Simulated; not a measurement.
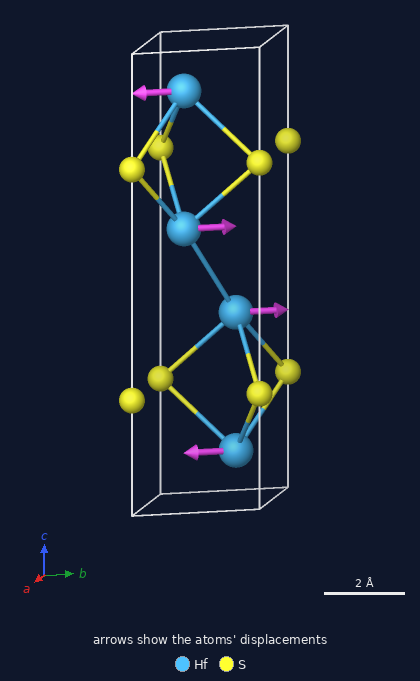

One vibrational mode of solid Hf2S at the zone centre. Displacements are drawn as pink arrows; their common scale and sign are arbitrary. Style: ball-and-stick. Shown: the cell of the calculation, slightly off an axis.

These are results of DFT PBE, scalar-relativistic, plane waves, PAW, not measurements.

Input file:
```yaml
crystal:
  lattice:
    - [3.3825136424, 0.0, 0.0]
    - [-1.6912568212, 2.929342743, 0.0]
    - [0.0, 0.0, 11.84570327]
  atoms:
    - { symbol: Hf, position: [0.6666666667, 0.3333333333, 0.8993827313] }
    - { symbol: Hf, position: [0.3333333333, 0.6666666667, 0.3993827313] }
    - { symbol: Hf, position: [0.6666666667, 0.3333333333, 0.6006172687] }
    - { symbol: Hf, position: [0.3333333333, 0.6666666667, 0.1006172687] }
    - { symbol: S, position: [0.0, 0.0, 0.75] }
    - { symbol: S, position: [0.0, 0.0, 0.25] }
basis:
  ecutwfc: 420
kpoints:
  mp_grid: { grid: [12, 12, 4] }
hamiltonian:
  xc: pbe
scf:
  occupations: { method: fermi_dirac, width: 0.15 }
output:
  eigenvalues: true
phonons:
  method: dfpt
  eigenvectors: true
```

Launched with:
```bash
dft run input.yaml --threads 2 --pin off --max-ram 7168MiB --backend cpu --events-out ev --progress --plain --runs-dir out
```

The frequencies depend somewhat on the k-mesh and the smearing.

**Give the symmetry, activity and frequency of this mode.**

This is the E₂u mode (doubly degenerate; one member of the set is drawn) at 2.31 THz, optical level 2 of 9, counted from below (close levels taken together), silent by symmetry (neither infrared- nor Raman-active). The S atoms stay at rest; atoms of one kind move against one another, with no net shift of their sublattice.

The PBE phonon run behind this took 8.8 min of wall time on 2 threads of Intel Xeon Platinum 8259CL (Skylake/Cascade Lake), with a peak memory of 4 GiB. The host was shared, so the time is rough. The program was a development build.
